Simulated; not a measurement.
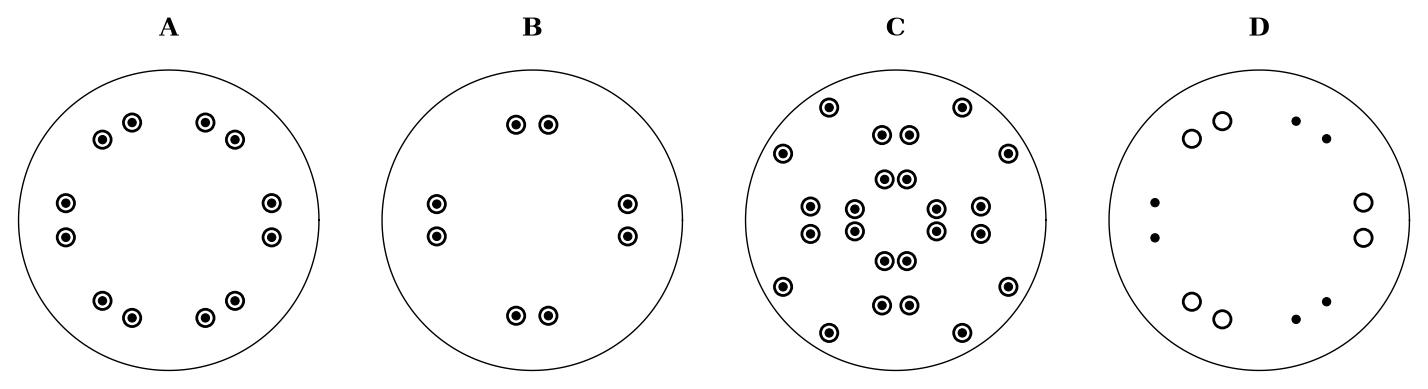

Stereographic projection: filled dots lie in the upper hemisphere, open rings in the lower. Each shows the poles of one general form. The c axis points at the viewer. Computed from the symmetry of the structures below (computed or model cells, partly hypothetical).

**Match each stereogram to its crystal.**
1. Al2Cu, No. 191, P6/mmm
2. Al2Ru, I4/mmm, No. 139
3. PtSe2, P-3m1, No. 164
4. AlRu, No. 221, Pm-3m

A is 1 (point group 6/mmm); B is 2 (point group 4/mmm); C is 4 (point group m-3m); D is 3 (point group -3m).

Cost: 4 timed runs behind this (inputs of 2 to 3 atoms) took 7.8 to 72 s of wall time each, on one thread (processor not recorded). The program was a development build.
